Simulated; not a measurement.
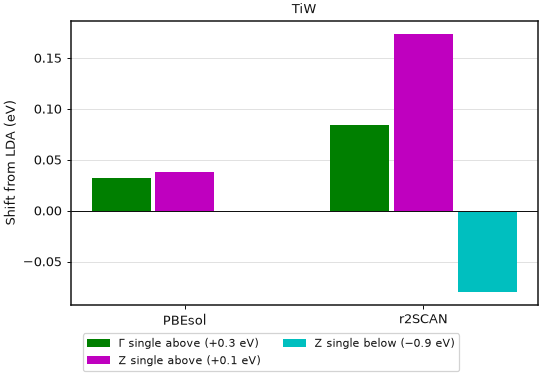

Levels near the Fermi level of TiW, space group Cmmm, 2 atoms in the primitive cell (a = 2.76 Å, b = 2.76 Å, c = 4.47 Å, α = 90.00°, β = 90.00°, γ = 109.49°), a metal, by three methods on one cell, as shifts from LDA. Each level is counted from the Fermi level of its run and named by k point, degeneracy (spin aside) and side; the legend gives its LDA energy. In reduced coordinates of the cell that was run, Z is (0, 0, 0.5). The cell is at −10 GPa in LDA.

> Which method departs most from LDA, and how?

r2SCAN: it moves Γ single above by +0.08 eV, Z single above by +0.17 eV and Z single below by −0.08 eV. At these levels the other method stays within 0.04 eV of LDA.

```csv
method,Γ single above (eV),Z single above (eV),Z single below (eV)
LDA,0.30,0.10,−0.87
PBEsol,0.33,0.14,−0.87
r2SCAN,0.39,0.28,−0.95
```

Settings. LDA: all-electron LAPW, 10×10×6 k mesh, Fermi-Dirac smearing of 0.05 eV. PBEsol: all-electron LAPW, 10×10×6 k mesh, Fermi-Dirac smearing of 0.05 eV. r2SCAN: all-electron LAPW, 10×10×6 k mesh, Fermi-Dirac smearing of 0.05 eV. No run carries moments or holds spin-orbit coupling.

Spin-orbit coupling is left out, which matters for W. The cell comes from a database of computed structures, and whether it is the stable form of this composition wasn't checked. The Fermi levels are those of this mesh and smearing.

Wall time of the runs with 2 atoms in the input: LDA band structure, 41 s on one thread of Arm Neoverse V2; PBEsol single point, 48 s on one thread of Arm Neoverse V1; r2SCAN band structure, 49 s on one thread of Arm Neoverse V2. The times give a sense of scale, and aren't a controlled comparison. The hosts were shared, so the times are rough. The program was a development build.
